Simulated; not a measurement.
Structure data:

```
CELL_PARAMETERS angstrom
3.23951 0.00000 0.00000
-1.61975 2.80550 0.00000
0.00000 0.00000 5.36043
ATOMIC_POSITIONS crystal
In 0.00000 0.00000 0.99361
Ga 0.66667 0.33333 0.49732
N 0.66667 0.33333 0.14865
N 0.00000 0.00000 0.60202
```

### Interpret the file: composition, symmetry and coordination.

Formula: InGaN2. It takes space group P3m1 (No. 156) on a primitive hexagonal lattice. In the cell are 1 In, 1 Ga, 2 N, which makes 1 formula unit. The polyhedra are GaN4 tetrahedra and InN4 tetrahedra; they share corners. Each In atom has four N in a distorted tetrahedral arrangement at 2.05 to 2.10 Å around it. The Ga atoms are each bonded to four N in a tetrahedral arrangement at 1.87 to 1.95 Å. N takes two kinds of site: 1c with three In and one Ga in a distorted tetrahedral arrangement (2.05 Å to In, 1.87 Å to Ga); 1a with three Ga and one In in a distorted tetrahedral arrangement (1.95 Å to Ga, 2.10 Å to In). The bonds build a three-dimensional framework.

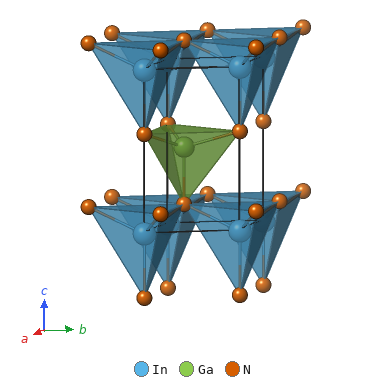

The figure gives a polyhedral picture of the atoms, viewed slightly off an axis. Lines trace the edges of the conventional unit cell. Some atoms of the next cells are drawn as well.

It goes back to a structure listed in the Materials Project. The cell was then strained or its atoms displaced on purpose. It was set up as input for a calculation with the program.

A run of the PBEsol elastic-constant calculation behind this (4 atoms in its input) was stopped at its time limit after 4 min of wall time on one thread of Intel Xeon Platinum 8488C (Sapphire Rapids), with a peak memory of 0.71 GiB. Command: `dft run input.yaml --threads 1 --pin off --max-ram 3072MiB --backend cpu --events-out ev --progress --plain --runs-dir out`. The host was shared, so the time is rough. The program was a development build.
